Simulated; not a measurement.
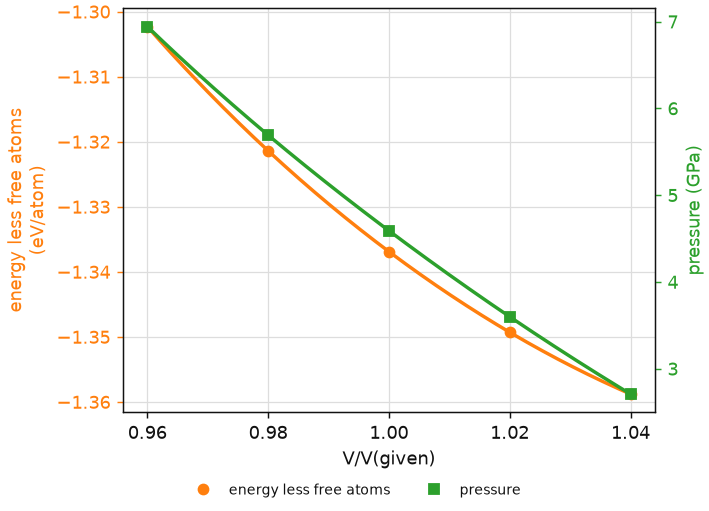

Calculation: periodic Kohn-Sham DFT of a crystal at fixed atoms, scaled to the stated factor times the given cell; pressure positive in compression, energy less spherical unpolarised free atoms. Level: PBE, no spin-orbit coupling.

method all-electron LAPW; relativity scalar; k mesh 11×11×11; occupations Fermi–Dirac; smearing width 0.05 eV; basis error target 1 (meV/atom); nucleus Gaussian.

Structure:
```xyz
2
Lattice="1.7860 1.0311 4.3893 -1.7860 1.0311 4.3893 0.0000 -2.0623 4.3893" Properties=species:S:1:pos:R:3 pbc="T T T"
In    0.0000    0.0000    6.5840
Hg    0.0000    0.0000    0.0000
```

**Figure.** Energy less free atoms and pressure against V/V(given) for InHg, space group R-3m (No. 166).

V(given) is 24.25 Å³/atom.

The energy less free atoms falls from −1.3023 eV/atom at V/V(given) 0.96 to −1.3588 eV/atom at 1.04. The pressure falls from 6.942 GPa at V/V(given) 0.96 to 2.707 GPa at 1.04.

Caveats: no spin-orbit coupling on heavy atoms; the volumes run don't bracket the minimum of the energy, so any equilibrium value is extrapolated; the atomic fractions, and in a volume scan the shape, are frozen while scaling, which makes layered, chain and framework solids too stiff.

Cost: 5 timed runs behind this (inputs of 2 atoms) took 49 to 68 s of wall time each (median 51 s), on one thread of Arm Neoverse V1. Launch command: `dft run input.yaml --threads 1 --pin off --max-ram 2048MiB --backend cpu --events-out ev --progress --plain --runs-dir out`. The hosts were shared, so the times are rough. The program was a development build.
